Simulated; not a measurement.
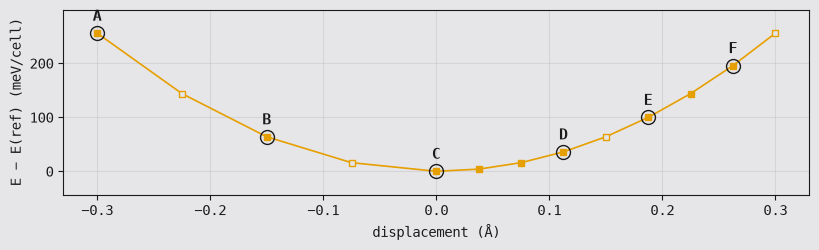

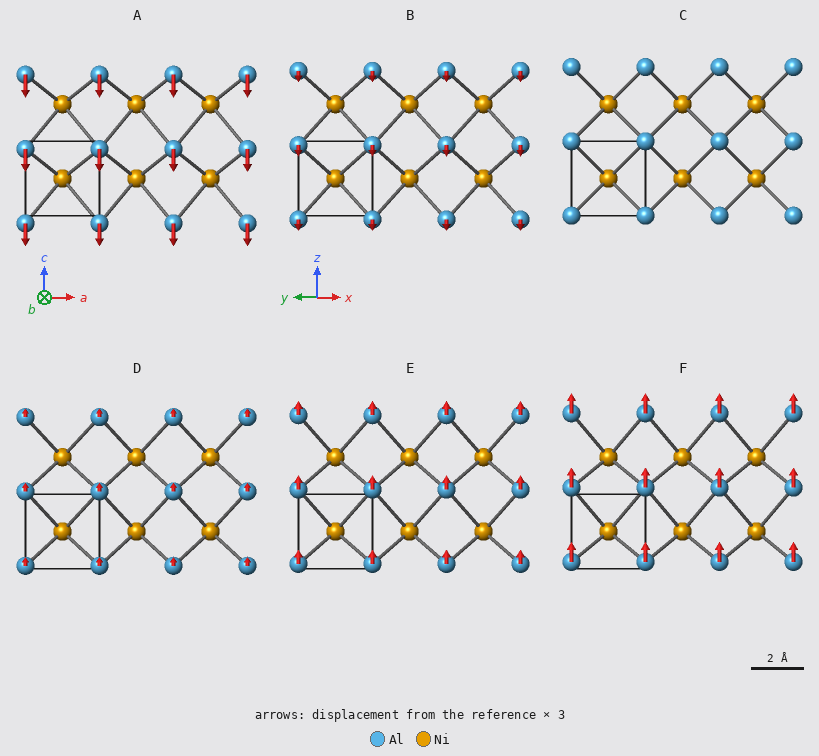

Energy scan for crystalline AlNi (P4/mmm), in which the whole Al sublattice is shifted rigidly, along Cartesian [0 0 1], all else fixed. The lettered frames are marked on the plot. Hollow markers are points alike by symmetry, not computed again. The picture is a ball-and-stick view of the cell of the calculation, repeated 3 × 2 × 2 with one cell outlined, seen along the b axis. Red arrows: displacements from the reference.

Computed with DFT PBE, scalar-relativistic, plane waves, PAW. Set-up: plane-wave cutoff 420 eV; k-point mesh 20 × 20 × 20; occupations gaussian; smearing width 0.15 eV; no spin polarisation. Energies (free energies at the smearing named) are counted from the relaxed crystal.

Describe the profile.

Answer. The lowest computed point lies at the displacement 0.00 Å (0.0 meV/cell). A fit over the points gives a curvature at zero of about 5.7 eV/Å² per cell. The well is symmetric. At the highest point the shortest interatomic distance is 2.35 Å, against 2.50 Å in the reference. The distortion takes the space group from P4/mmm to P4mm.

Timing: 9 of the runs behind this (PBE single point; inputs of 2 atoms) took 12 to 24 s of wall time each (median 17 s), on one thread of AMD EPYC 7R43 (Zen 3). Launch command: `dft run input.yaml --threads 1 --pin off --max-ram 2560MiB --backend cpu --events-out ev --progress --plain --runs-dir out`. The hosts were shared, so the times are rough. The program was a development build.
